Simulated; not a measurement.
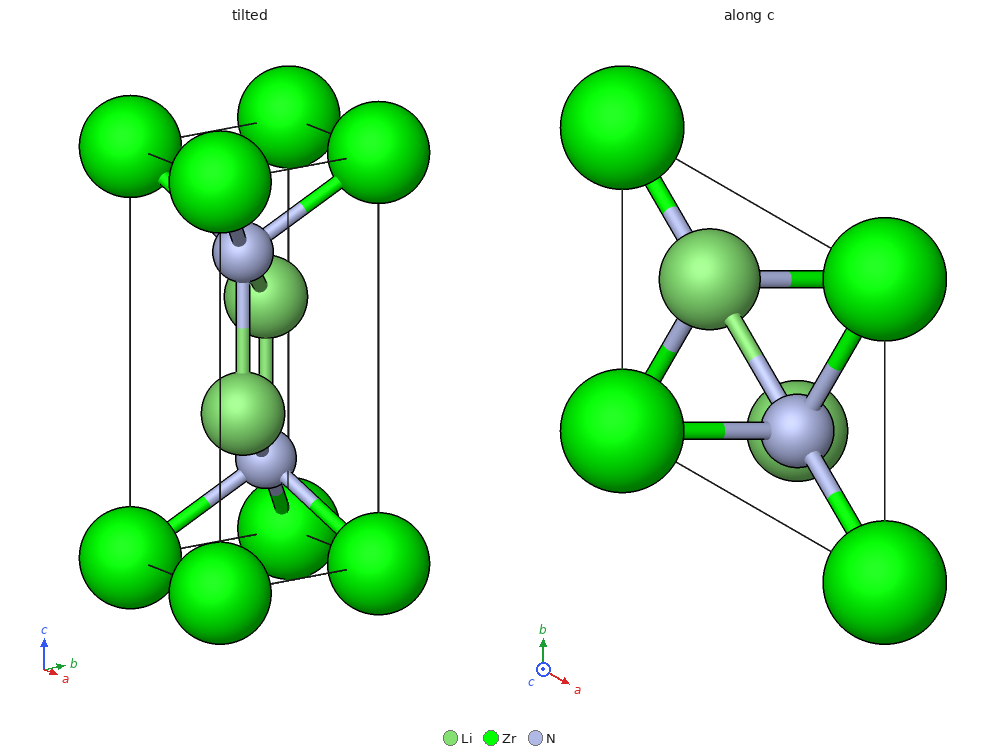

Shown here is a ball-and-stick view of the crystal, taken slightly off an axis and along the c axis. Atoms at the boundary of the conventional unit cell (the box) are drawn once for each face, edge or corner they touch. Cell: a = 3.28 Å, b = 3.28 Å, c = 5.43 Å, α = 90.00°, β = 90.00°, γ = 120.00°.

The model was built from a structure listed in the Materials Project. Earlier steps of the study may have refined or changed the cell and positions. It went into a calculation with the program.

Describe the crystal.

Answer. The material is Li2ZrN2. The structure has P-3m1 (No. 164) symmetry and a primitive hexagonal lattice. Prototype: CaAl₂Si₂ type. It has 5 atoms to the cell (2 Li, 1 Zr, 2 N). Li is coordinated by four N in a distorted tetrahedral arrangement at about 2.1 Å. Around each Zr lie six N in an octahedral arrangement at about 2.2 Å. About every N there are four Li and three Zr (about 2.1 Å to Li, 2.2 Å to Zr). Not all metal-metal contacts are counted. With all bonds counted the structure is a three-dimensional framework. Leaving out the bonds to Li, what remains is ZrN2 layers parallel to (001).

Electronic-structure method: unnamed code, DFT r2SCAN, scalar-relativistic, plane waves, PAW. Parameters: a 500 eV plane-wave basis, a 9×9×6 sampling of the Brillouin zone, Gaussian smearing of 0.02 eV, no spin polarisation.

Does it come out as a metal, or with a gap?

Answer. A semiconductor at this level, with a gap of 2.12 eV, indirect.

List the Bader charges.

Answer. Li +0.85 e; Zr +2.30 e; N -2.00 e.

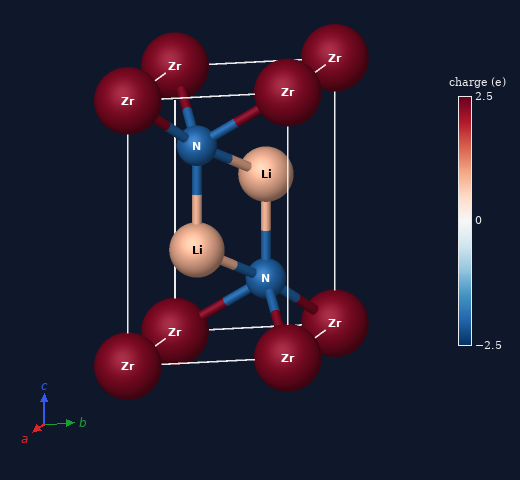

The atoms coloured by those charges. The run's cell of 5 atoms is drawn.

Is the structure relaxed at this level of theory?

Answer. Yes. All forces vanish to within 0.01 eV/Å. The pressure is 0.0 GPa, close to zero.

The r2SCAN single point behind this (5 atoms in its input) took 39 s (wall time) on one thread of AMD EPYC 9R14 (Zen 4). Launch command: `dft run input.yaml --threads 1 --pin off --max-ram 2560MiB --backend cpu --events-out ev --progress --plain --runs-dir out`. The host was shared, and the program was a development build.
